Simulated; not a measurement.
A periodic structure is given below.

```xyz
2
Lattice="5.2360 0.0000 0.0000 0.0000 5.2360 0.0000 0.0000 0.0000 5.2360" Properties=species:S:1:pos:R:3 pbc="T T T"
K     0.0000    0.0000    0.0000
K     2.6180    2.6180    2.6180
```

What does this file describe?

The element is potassium. Its lattice is body-centred cubic, its space group Im-3m (No. 229). The prototype is body-centred cubic (W type). The cell holds two atoms. The neighbours of K are eight K in a cubic arrangement at 4.53 Å. The bonds build a three-dimensional framework.

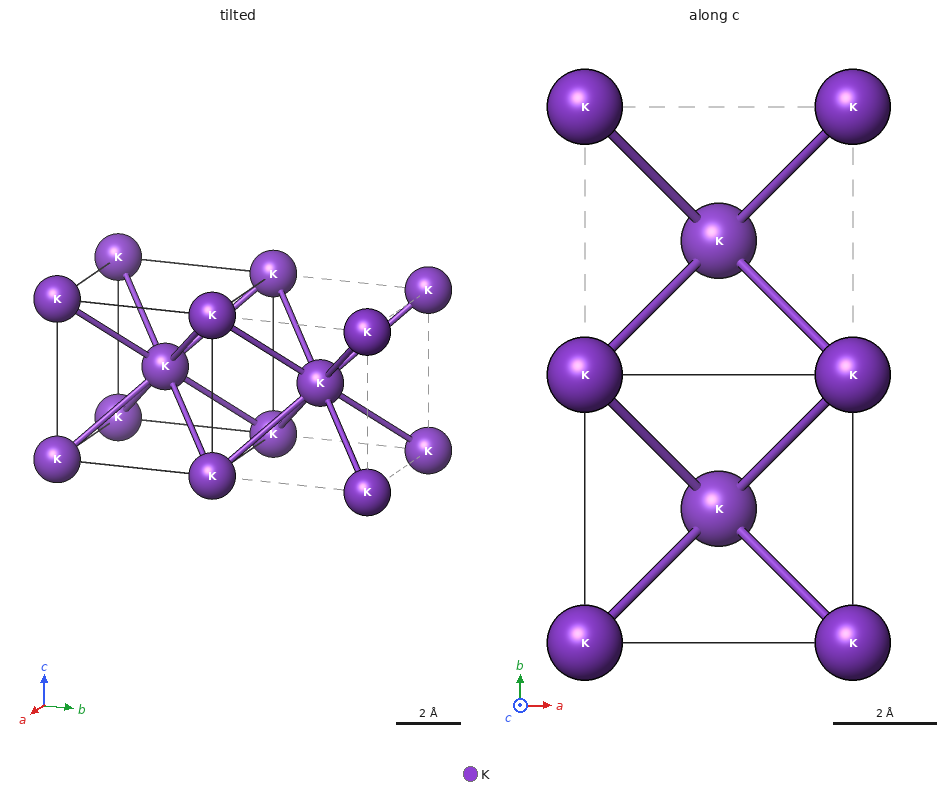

Crystal structure, ball-and-stick style, seen slightly off an axis and along the c axis. One conventional unit cell is drawn solid; the view covers 1×2×1 cells. Colours: potassium purple.

The cell started as a measured structure from the Crystallography Open Database. Earlier steps of the study, as a rule a relaxation of our own, may have changed the cell and positions, so they can lie some per cent off the listed ones. An electronic-structure calculation with the program was run on it.

Cost: a run of the PBE single point behind this took 0.79 s (wall time) on one thread of Arm Neoverse V1, with a peak memory of 0.27 GiB. Command: `dft run input.yaml --threads 1 --pin off --max-ram 2560MiB --backend cpu --events-out ev --progress --plain --runs-dir out`. The host was shared with other jobs. The program was a development build.
